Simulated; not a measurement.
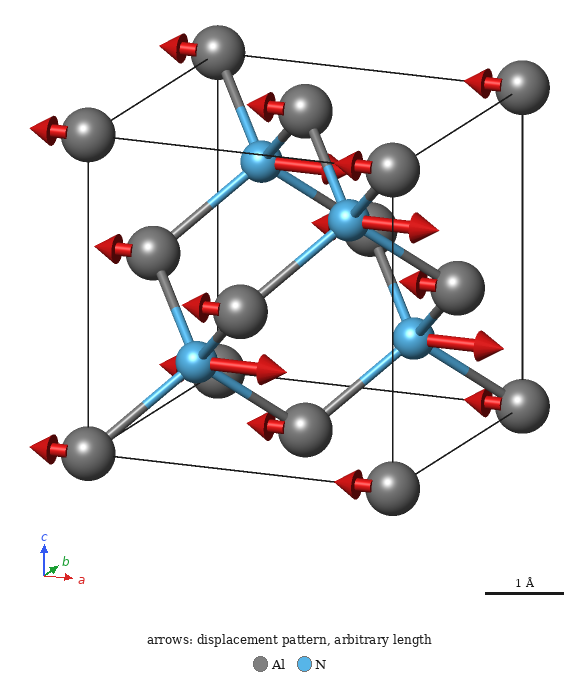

One vibrational mode of solid AlN relaxed at 20 GPa at the zone centre. The red arrows are the displacements of the atoms (eigenvector over the root of the mass), of arbitrary overall length and sign. A ball-and-stick model of the conventional cell (4 times the calculation's cell), seen slightly off an axis. Lengths and directions refer to the drawn axes.

Theory: DFT PBE, scalar-relativistic, plane waves, PAW. (plane-wave cutoff 420 eV; k-point mesh 10 × 10 × 10; occupations fixed; target pressure 20 GPa; no spin polarisation)

Frequencies are those without the non-analytic (LO–TO) term.

Give the symmetry, activity and frequency of this mode.

This is the T₂ mode (triply degenerate; one member of the set is drawn) at 89.1 meV, the only optical level, infrared- and Raman-active by symmetry. The N sublattice moves against the Al sublattice, along a; the kinetic energy is shared as N 66 %, Al 34 %. Its infrared intensity is 48 (D/Å)²/amu for the set. The value is the transverse one; the longitudinal partner lies at 953 cm⁻¹.

Cost: the PBE phonon run behind this took 18 s of wall time on one thread of Intel Xeon Platinum 8488C (Sapphire Rapids), with a peak memory of 0.5 GiB. Launch command: `dft run input.yaml --threads 1 --pin off --max-ram 3072MiB --backend cpu --events-out ev --progress --plain --runs-dir out`. The host was shared, so the time is rough. The program was a development build.
